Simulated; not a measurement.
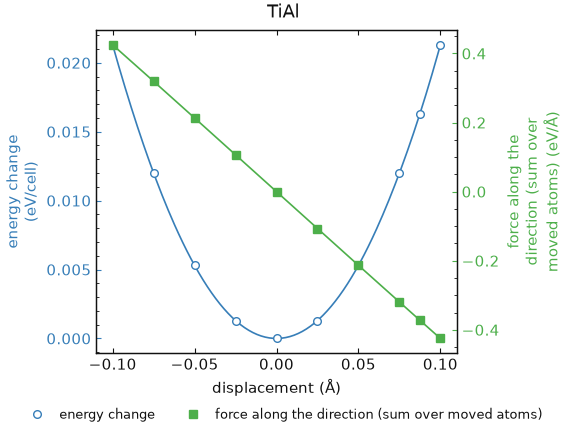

The figure shows the energy change and force along the direction (sum over moved atoms) against displacement for TiAl, space group P4/mmm (No. 123).

Structure:
```
CELL_PARAMETERS angstrom
2.83730 0.00000 0.00000
0.00000 2.83730 0.00000
0.00000 0.00000 4.05910
ATOMIC_POSITIONS crystal
Ti 0.00000 0.00000 0.00000
Al 0.50000 0.50000 0.50000
```

How it was computed, with an electronic-structure code: all atoms of one element of a crystal moved along a line, all else fixed, by plane-wave density functional theory with PAW datasets, free energies less that of the undisturbed cell; scalar-relativistic. Level: PBEsol, no spin polarisation.

```json
{"setting": "wave cutoff", "value": "420 eV"}
{"setting": "k mesh", "value": "16×16×12"}
{"setting": "occupations", "value": "Gaussian"}
{"setting": "smearing width", "value": "0.15 eV"}
{"setting": "k shift", "value": "(0, 0, 0) (mesh steps)"}
{"setting": "start", "value": "as given"}
{"setting": "moved element", "value": "Al"}
{"setting": "direction", "value": "(-1, 0, 0) (Cartesian unit vector)"}
```

The points at displacement −0.075, −0.025, 0.05 and 0.1 follow from computed ones by symmetry.

Is the given structure stable along this path?

Yes: the energy rises on both sides of the starting structure, which is therefore a minimum along this path.

How does the force along the direction (sum over moved atoms) vary with displacement?

It falls from 0.4250 eV/Å at displacement −0.1000 Å to −0.4250 eV/Å at 0.1000 Å, and changes sign near 0.000 Å.

Note: reference crystal is not relaxed.

The computed values:

| displacement (Å) | energy change (eV/cell) | force along the direction (sum over moved atoms) (eV/Å) |
| --- | --- | --- |
| −0.1000 | 0.0213 | 0.4250 |
| −0.0750 | 0.0120 | 0.3195 |
| −0.0500 | 0.0053 | 0.2133 |
| −0.0250 | 0.0013 | 0.1068 |
| 0.0000 | 0.0000 | 0.0000 |
| 0.0250 | 0.0013 | −0.1068 |
| 0.0500 | 0.0053 | −0.2133 |
| 0.0750 | 0.0120 | −0.3195 |
| 0.0875 | 0.0163 | −0.3723 |
| 0.1000 | 0.0213 | −0.4250 |

Timing: 6 of the runs behind this (PBEsol single point; inputs of 2 atoms) needed 5.1 to 21 s of wall time each (median 15 s), on one thread of Intel Xeon Platinum 8488C (Sapphire Rapids), where recorded. Launch command of the longest: `dft run input.yaml --threads 1 --pin off --max-ram 1228MiB --backend cpu --events-out ev --progress --plain --runs-dir out`. Some hosts were shared with other jobs. The program was a development build.
